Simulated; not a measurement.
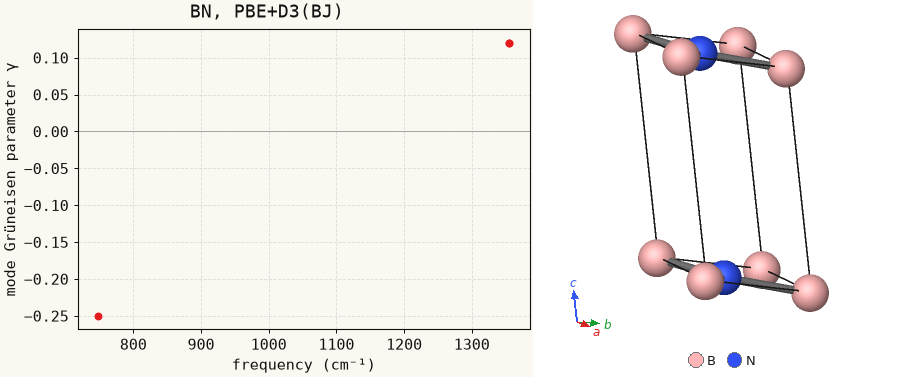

The plot gives the computed mode Grüneisen parameters against frequency for BN, space group R3m (No. 160). The cell is drawn beside the plot.

The given structure:
```xyz
2
Lattice="2.4950 0.0022 -0.2351 -1.2383 2.1661 0.2351 -0.9369 -0.9053 3.3513" Properties=species:S:1:pos:R:3 pbc="T T T"
B     1.2507    2.1552   -0.0205
N     0.3075   -0.1947    3.2495
```

How it was computed, with an electronic-structure code: mode Grüneisen parameters, minus d ln(frequency) over d ln(volume), from cells at 0.98 and 1.02 times the rest volume with shape and atoms relaxed, modes matched by rank; plane waves with PAW datasets, Γ-centred k mesh. Level: PBE with D3(BJ), no spin polarisation.

wave cutoff 420 eV; k mesh 12×12×12; occupations fixed; phonon method linear response; q mesh 1×1×1.

**What range do the mode Grüneisen parameters cover, and does any mode soften under pressure?**

They run from −0.25 to 0.12; 1 of the 3 modes have negative values and soften under compression.

Note: structure snapped to symmetry; symmetry narrowed by fft grid.

The computed values:

```csv
at,frequency (cm⁻¹),γ
(0 0 0),747.9,-0.25
(0 0 0),1355.6,0.12
(0 0 0),1355.6,0.12
```

Timing: 6 timed runs behind this took 19 to 68 s of wall time each (median 53 s), on one thread of AMD EPYC 7R43 (Zen 3) or AMD EPYC 9R45 (Zen 5). The hosts were shared with other jobs. The program was a development build.
